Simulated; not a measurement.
**MgGeN$_{2}$: density, localisation and related maps**

The calculation's input:

```
crystal:
  lattice:
    - [5.553521456, 0.0, 0.0]
    - [0.0, 6.6655755797, 0.0]
    - [0.0, 0.0, 5.2272337702]
  atoms:
    - { symbol: Mg, position: [0.5851569341, 0.8766042812, 1.0002673505] }
    - { symbol: Mg, position: [0.9148430659, 0.3766042812, 0.5002673505] }
    - { symbol: Mg, position: [0.4148430659, 0.1233957188, 0.5002673505] }
    - { symbol: Mg, position: [0.0851569341, 0.6233957188, 1.0002673505] }
    - { symbol: Ge, position: [0.0735323287, 0.125805149, 0.0073971156] }
    - { symbol: Ge, position: [0.9264676713, 0.874194851, 0.5073971156] }
    - { symbol: Ge, position: [0.4264676713, 0.625805149, 0.5073971156] }
    - { symbol: Ge, position: [0.5735323287, 0.374194851, 0.0073971156] }
    - { symbol: "N", position: [0.6002683907, 0.8568265139, 0.404974231] }
    - { symbol: "N", position: [0.3997316093, 0.1431734861, 0.904974231] }
    - { symbol: "N", position: [0.8997316093, 0.3568265139, 0.904974231] }
    - { symbol: "N", position: [0.1002683907, 0.6431734861, 0.404974231] }
    - { symbol: "N", position: [0.560364907, 0.3927170981, 0.3673613029] }
    - { symbol: "N", position: [0.060364907, 0.1072829019, 0.3673613029] }
    - { symbol: "N", position: [0.939635093, 0.8927170981, 0.8673613029] }
    - { symbol: "N", position: [0.439635093, 0.6072829019, 0.8673613029] }
basis:
  ecutwfc: 500
kpoints:
  mp_grid: { grid: [4, 4, 6] }
  band_path:
    path:
      - [0.0, 0.0, 0.0]
      - [0.5, 0.0, 0.0]
      - [0.5, 0.5, 0.0]
      - [0.0, 0.5, 0.0]
      - [0.0, 0.0, 0.5]
      - [0.5, 0.0, 0.5]
      - [0.5, 0.5, 0.5]
      - [0.0, 0.5, 0.5]
    npoints: 1
hamiltonian:
  xc: r2scan
scf:
  occupations: { method: gaussian, width: 0.02 }
  n_extra_bands: 11
output:
  forces: true
  stress: true
  eigenvalues: true
  write_density: true
  write_potential: true
  elf: true
  volumetric_format: npy
```

Run with:

```sh
dft run input.yaml --threads 4 --pin off --max-ram 10240MiB --backend cpu --events-out ev --progress --plain --runs-dir out
```

Below, planes, directions and counts refer to the conventional cell (a = 5.55 Å, b = 6.67 Å, c = 5.23 Å, α = 90.00°, β = 90.00°, γ = 90.00°).

Space group Pna2₁; a cell that goes back to a database of computed crystals (as listed there, or changed since), not necessarily the ambient phase; computed pressure about −5 GPa in this cell.

Method: DFT r2SCAN, scalar-relativistic, plane waves, PAW.

The density is the valence pseudo-density of a PAW calculation; it isn't the true density close to the nuclei.

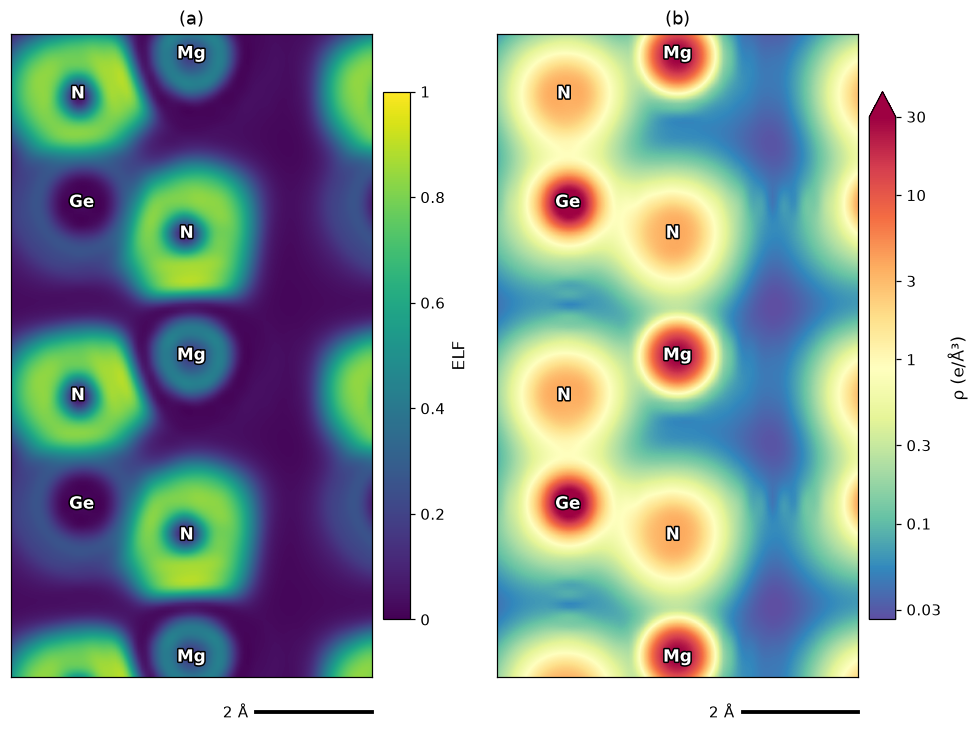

Figure 1. (a) ELF; (b) valence electron density on the (010) plane of the conventional cell.

Question: Describe what can be read from this map.

Answer: Atoms in the plane: Mg, Ge and N.
Ge–N (1.89 Å): ρ is about 0.89 e/Å³ halfway; the ELF peaks at about 0.85 in the valence shell of N, 0.7 Å from its nucleus, and is about 0.60 at the midpoint.
Mg–N (2.09 Å): ρ is about 0.41 e/Å³ halfway; the ELF peaks at about 0.90 in the valence shell of N, 0.8 Å from its nucleus, and falls to about 0.05 next to Mg: a closed-shell, largely ionic contact.
Between the atoms the lowest density in this plane is 0.03 e/Å³.

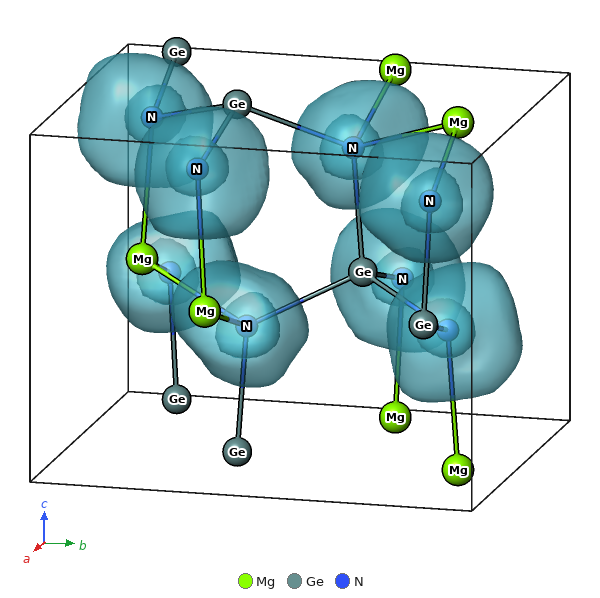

Figure 2. Isosurface of the ELF at 0.7 (cyan), seen slightly off an axis. Only the valence region is drawn (cores and ρ < 0.01 e/Å³ removed). Sticks mark near contacts.

Question: What do the ELF domains correspond to?

Answer: The ELF exceeds this value in four regions on N in which the atom's valence shell and bonds are merged and four regions wrapped around N (the valence shell of each), counted in one cell of 16 atoms. Any copies at cell faces, edges or corners count once. Profiles from the grid: Ge–N (1.87 Å): the ELF peaks at about 0.80 in the valence shell of N, 0.7 Å from its nucleus, and is about 0.60 at the midpoint.

Question: Does the calculation give a band gap?

Answer: It is gapped, with a Kohn–Sham gap of 3.1 eV at the computed k-points (the band edges may lie off the mesh, which would make the gap smaller).

Run time: the run behind this (16 atoms in its input) took 35 s of wall time on 4 threads of Intel Xeon Platinum 8375C (Ice Lake), with a peak memory of 1.3 GiB. The host was shared, and the program was a development build.
